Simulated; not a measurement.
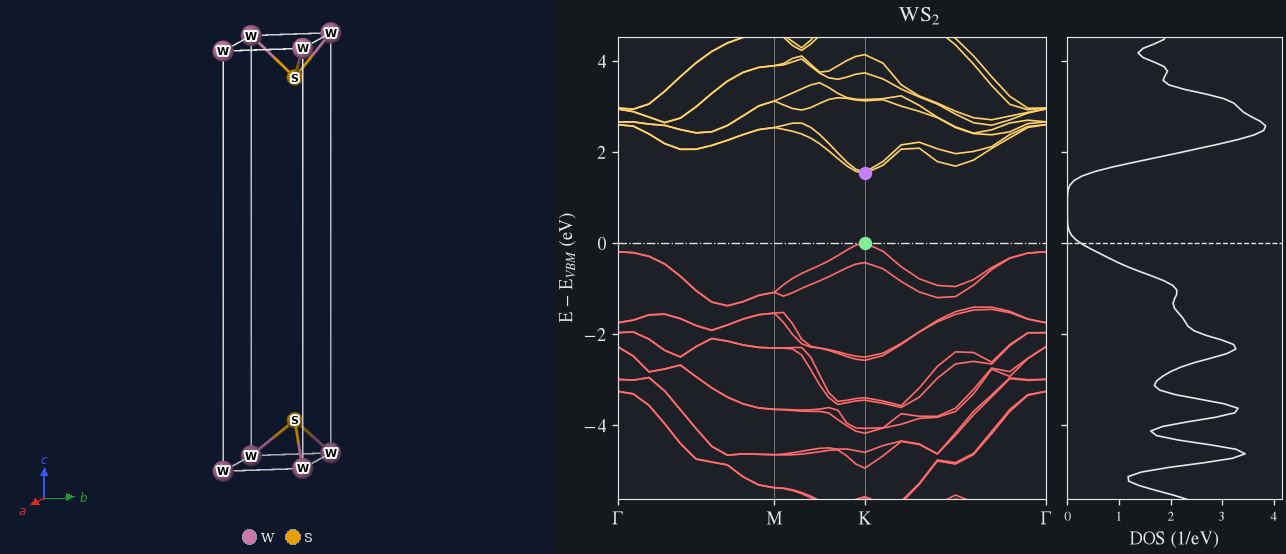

What does this figure show?

Band structure and density of states of a single 1H layer of WS$_{2}$, 3 atoms in the cell, beside the structure. Level of theory: PBEsol, all-electron LAPW, relativistic spinors, spin-orbit coupling, no magnetisation, 8×8×2 k mesh, Fermi-Dirac smearing of 0.05 eV. Energies are counted from the top of the valence band. The DOS curve is built from the levels of the k mesh with Gaussians 0.55 eV wide, which also blur the band edges; ripples of that width can come from the mesh.

A semiconductor. The gap along this path is 1.53 eV and direct: both edges lie at K. The top valence band spans 1.4 eV and the lowest conduction band 1.1 eV. The direct gaps are 3.62 eV at M, 2.79 eV at Γ and 1.53 eV at K.

The measured monolayer has a direct gap at K; the cell width and spin-orbit coupling decide how near Γ comes to the top. LDA, GGA and most meta-GGA functionals understate gaps.

Cost: the PBEsol band structure with spin-orbit coupling behind this (3 atoms in its input) took 3.4 min of wall time on 2 threads of Arm Neoverse V2, with a peak memory of 0.83 GiB. The host was shared, and the program was a development build.
